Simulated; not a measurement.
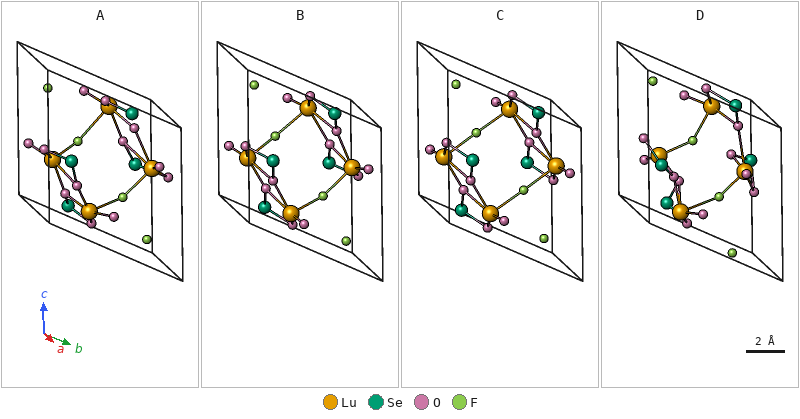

Molecular dynamics of a 24-atom cell of LuSeO₃F (set up in P2_1/m), 172 fs long. The cell was cut from the crystal with space group P2_1/m. 4 frames in shuffled order; frame C is the first. The picture is a ball-and-stick view of the reduced simulation cell, seen slightly off an axis. Atoms are followed out of the cell. Bonds to atoms that aren't drawn are left out. Lengths and directions refer to the drawn axes.

These are results of DFT PBEsol, scalar-relativistic, plane waves, PAW, not measurements. Set-up: plane-wave cutoff 420 eV; k-point mesh 2 × 2 × 2; Fermi-Dirac smearing 0.36 eV; low-accuracy preset; volume 1.05 times that of the reference cell; Langevin thermostat (NVT); set temperature 4200 K; time step 0.75 fs; friction 0.02 per fs.

### Put the frames in order of time.

C, B, A, D, at 0 fs, 22 fs, 51 fs, 172 fs; the root-mean-square distance from the start grows as 0.00, 0.27, 0.55, 0.81 Å. Root-mean-square distances from the starting positions over the second half, with the common drift of all atoms taken out: F 1.03 Å, O 0.84 Å, Se 0.70 Å, Lu 0.50 Å. The run lasts only 172 fs, too short to tell vibration from diffusion. Bond changes: one O–Se bond forms at about 74 fs; one O–Se bond breaks at about 167 fs.

Limits of the set-up: the program's low-accuracy preset was used.

Cost: 24 min on 4 threads of Intel(R) Xeon(R) Platinum 8375C CPU @ 2.90GHz (Ice Lake) (shared host), peak memory 2.1 GiB.
